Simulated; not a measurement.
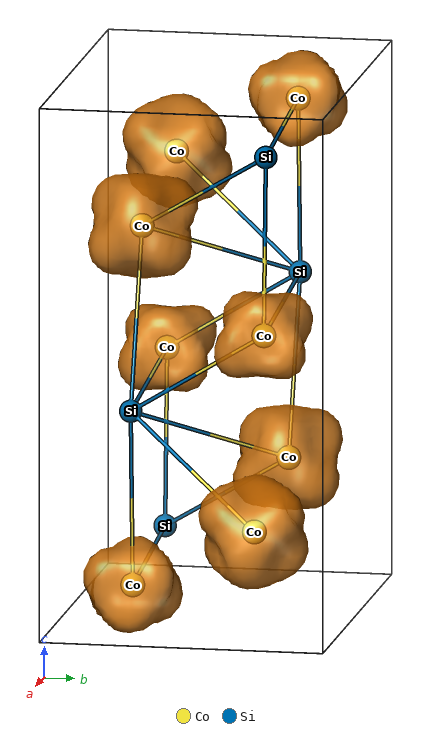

*Co2Si. Isosurface of the spin density at +0.06 e/Å³ (orange), seen slightly off an axis. Sticks mark near contacts.*

Space group Pnma; spin-polarised.

These are results of an electronic-structure code, DFT PBE, scalar-relativistic, plane waves, PAW, not measurements.

In a PAW calculation such maps are meaningful between the atoms, not at the nuclei.

### Where is the spin, and how is it ordered?

The largest spin moments sit on Co: +0.4 μB (×4) in one cell of 12 atoms, with smaller moments on other sites: Co (up to +0.25 μB): parallel main moments (a ferromagnetic arrangement) in this solution. The cell of the calculation (12 atoms) carries 2.4 μB of net spin moment.

The run behind this (3 SCF iterations) took 4.3 min (wall time) on 2 threads of Intel Xeon Platinum 8488C (Sapphire Rapids). Shared host; development build.
